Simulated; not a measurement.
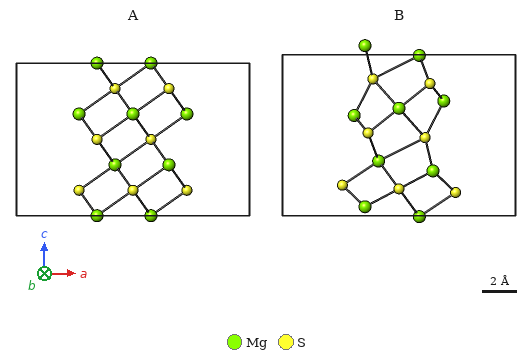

Two geometries of a wire of composition MgS, drawn at one scale. One is the start of a relaxation, the other its converged end. The picture is a ball-and-stick view of the cell of the calculation, with the vacuum cut short, seen along the b axis.

Theory: DFT PBE, scalar-relativistic, plane waves, PAW. (plane-wave cutoff 420 eV; k-point mesh 1 × 1 × 4; occupations gaussian; smearing width 0.05 eV; no spin polarisation; cell relaxed at fixed a, b, alpha, beta, gamma; force threshold 0.02 eV/Å; at most 45 steps)

### Which one is relaxed?

Structure B is the relaxed one. Case: wire along [1 1 1], 20 atoms a period. The energy falls by 6.495 eV per cell of the calculation in 8 accepted moves (10 points after the start). Largest force component: 2 eV/Å at the start, 0.014 eV/Å at the end. The line search rejected the trial step at point 8 of the run, counted from 0. At 1 point the geometry stayed and the basis and grid were re-selected for the new cell (energy shift of 1.0 meV per cell of the calculation at most each time). The largest moves relative to the layer's centre, 0.69 Å, are those of Mg atoms. Largest moves by element: Mg 0.69 Å, S 0.50 Å. Along the periodic axis the drawn cell goes c 9.058 → 9.567 Å (+5.6 %). Some distances before and after: Mg–S 2.615 → 3.088 Å, Mg–S 2.615 → 2.326 Å, Mg–S 2.615 → 2.346 Å, Mg–S 2.615 → 2.866 Å. Bond angles that change, for instance: Mg–S–Mg 90.0° → 128.3°, Mg–S–Mg 180.0° → 157.1°, Mg–S–Mg 180.0° → 157.9°. Cost: 5.6 min on 4 threads of Arm Neoverse N1, on a shared host, peak memory 3.1 GiB.
